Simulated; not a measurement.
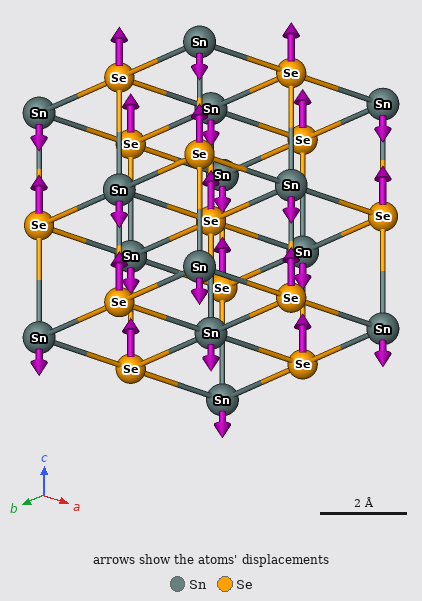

The lowest optical mode of crystalline SnSe relaxed at 9 GPa, space group Fm-3m (No. 225), at the zone centre. The purple arrows are the displacements of the atoms (eigenvector over the root of the mass), of arbitrary overall length and sign. Style: ball-and-stick. Shown: the conventional cell (4 times the calculation's cell), from a free direction. Lengths and directions refer to the drawn axes.

All numbers below come from DFT LDA, scalar-relativistic, plane waves, PAW. Settings: plane-wave cutoff 420 eV; k-point mesh 12 × 12 × 12; occupations fixed; target pressure 9 GPa; no spin polarisation.

Frequencies are those without the non-analytic (LO–TO) term.

**Is the structure stable against all modes at this point?**

Yes: this softest mode has a real frequency, and so have all others here. That speaks for this wave vector alone: the rest of the zone wasn't checked in this run. This is the T₁u mode (triply degenerate; one member of the set is drawn) at 102 cm⁻¹, the only optical level, infrared-active by symmetry. The Se sublattice moves against the Sn sublattice, along c; it stretches the shortest Se–Sn bonds (2.83 Å); the kinetic energy is shared as Se 60 %, Sn 40 %.

Run time: the LDA phonon run behind this took 41 s of wall time on one thread of Intel Xeon Platinum 8488C (Sapphire Rapids), with a peak memory of 0.73 GiB. Launch command: `dft run input.yaml --threads 1 --pin off --max-ram 3072MiB --backend cpu --events-out ev --progress --plain --runs-dir out`. The host was shared with other jobs. The program was a development build.
